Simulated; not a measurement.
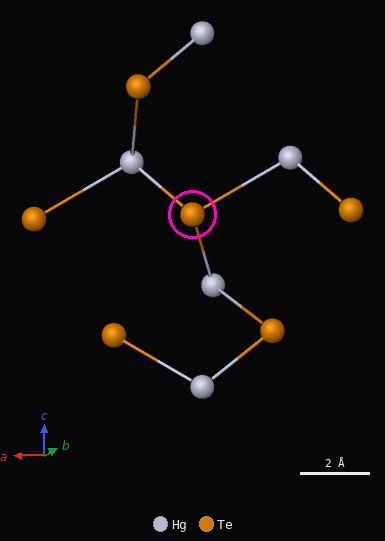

Perfect HgTe. Style: ball-and-stick. Shown: the atoms within 5.4 Å of one point, in a slice 3.4 Å thick across the line of sight, from a free direction.

These are results of an electronic-structure code, DFT, PBE, plane-wave PAW, default files, scalar-relativistic, not measurements. Settings: plane-wave cutoff 420 eV; k-point mesh 3 × 3 × 2; occupations fermi dirac; smearing width 0.01 eV; no spin polarisation. A uniform background neutralises the charged cell. The axes drawn are those of the host's conventional cell.

A tellurium atom is replaced by iodine at the ringed place, in charge state +1. The supercell has 24 sites, and the atoms are relaxed at the host's cell.

**How do the neighbours respond?**

In the host the Te atom has 2 Hg at 2.72 Å; the I atom ends with 2 Hg at 2.96 Å. Of the host's atoms, a mercury atom moves furthest from its site, by 0.73 Å. The I atom itself moves 0.21 Å from where it was put. Relaxing the atoms from the host's sites lowers the energy by 0.53 eV.

The relaxed defect, seen from the same direction:

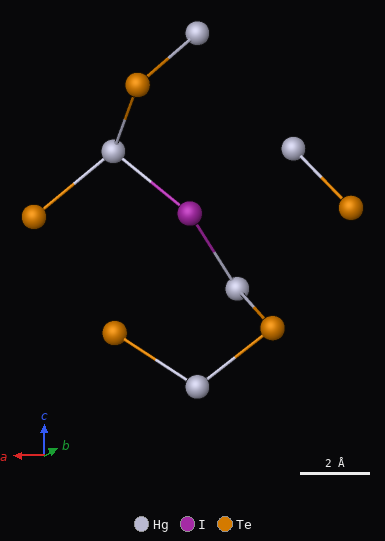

Limits of the set-up: the cell is charged, on a uniform background, and energies carry no finite-size correction.

The run behind this (24 atoms in its input) took 6.8 min of wall time on 4 threads of Arm Neoverse V1, with a peak memory of 4.6 GiB. Launch command: `dft run input.yaml --threads 4 --pin off --max-ram 8192MiB --backend cpu --events-out ev --progress --plain --runs-dir out`. The machine was shared, and the program was a development build.
